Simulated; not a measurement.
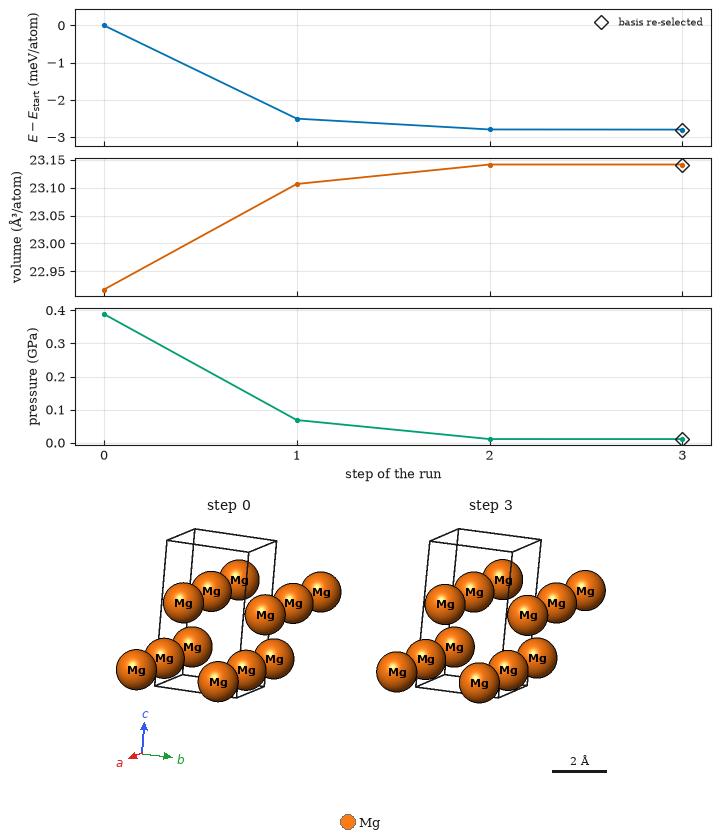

First and last geometry of a relaxation of solid Mg (set up in C2/m), with the history of the run. The picture is a spheres-only view of the reduced cell, repeated 3 × 2 × 1 with one cell outlined, seen slightly off an axis. Lengths and directions refer to the drawn axes.

Case: 4 of 4 Li taken out, relaxed.

Method: DFT PBE, scalar-relativistic, plane waves, PAW.

Input file:
```yaml
crystal:
  lattice:
    - [2.7319526973, -1.6016013906, -0.0708275387]
    - [2.7319526973, 1.6016013906, -0.0708275387]
    - [-1.9131838321, 0.0, 5.2872908207]
  atoms:
    - { symbol: Mg, position: [0.7499905315, 0.2500094685, 0.75] }
    - { symbol: Mg, position: [0.2500094685, 0.7499905315, 0.25] }
basis:
  ecutwfc: 420
kpoints:
  mp_grid: { grid: [14, 14, 8] }
hamiltonian:
  xc: pbe
scf:
  occupations: { method: gaussian, width: 0.1 }
output:
  forces: true
  stress: true
  eigenvalues: true
relax:
  adjacent_minimum: "off"
  f_tol: 0.025
  max_steps: 70
  cell: { stress_tol: 0.12 }
```

Launched with:
```bash
dft run input.yaml --threads 2 --pin off --max-ram 5120MiB --backend cpu --events-out ev --progress --plain --runs-dir out
```

**Read the history and describe the run.**

It converged. No atom moves by more than 0.005 Å relative to the cell. The volume changes by +1.0 %, with a = b 3.168 → 3.196 Å (+0.9 %), c 5.518 → 5.534 Å (+0.3 %), α 92.3° → 90.7°, β 104.7° → 106.1°, γ 119.3° → 120.0°. Some distances before and after: Mg1–Mg2 3.126 → 3.178 Å, Mg1–Mg1 3.168 → 3.196 Å, Mg1–Mg2 (another image) 3.236 → 3.213 Å, Mg1–Mg1 (another image) 3.203 → 3.197 Å. The space group, which depends on the tolerance, stays C2/m (No. 12). The energy falls by 2.8 meV per atom in 2 accepted moves (3 points after the start). The pressure goes from 0.39 to 0.01 GPa. At 1 point the geometry stayed and the basis and grid were re-selected for the new cell (energy shift of less than 0.05 meV per atom at most each time). The run took 24 s on 2 threads of Arm Neoverse V1, with other jobs on the host, peak memory 0.51 GiB.
